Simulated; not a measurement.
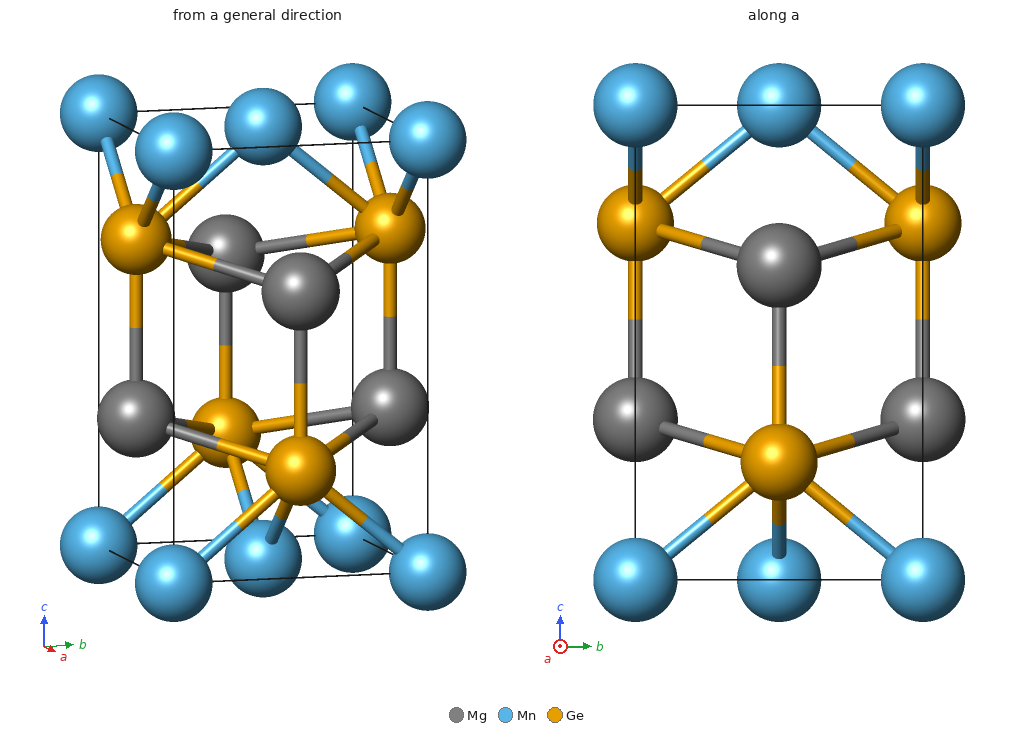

A ball-and-stick rendering, viewed from a general direction and along the a axis. The conventional unit cell is drawn as a box.

### What composition does the cell have?

MgMnGe. The cell holds 2 Mg, 2 Mn, 2 Ge, counting shared atoms by their share.

### To which lattice type does it belong?

Primitive tetragonal.

### What is the Hermann-Mauguin symbol of the space group?

P4/nmm (No. 129), with Mg on 2c, Mn on 2a and Ge on 2c.

### Which prototype does it follow?

PbFCl type.

### How far does the bonding extend?

The bonds build a three-dimensional framework.

Origin of the cell: a structure as deposited in the Crystallography Open Database. Earlier steps of the study, as a rule a relaxation of our own, may have changed the cell and positions, so they can lie some per cent off the listed ones. It was the input of a calculation with the program.

At this level of theory the run's own cell isn't at rest (stretched, at -7 GPa and force components up to 1.0 eV/Å), so its distances can differ from those at equilibrium, the more so the softer the solid.

The PBEsol single point behind this (6 atoms in its input) took 19 s of wall time on one thread of Arm Neoverse V2, with a peak memory of 0.46 GiB. Command: `dft run input.yaml --threads 1 --pin off --max-ram 2560MiB --backend cpu --events-out ev --progress --plain --runs-dir out`. The host was shared, and the program was a development build.
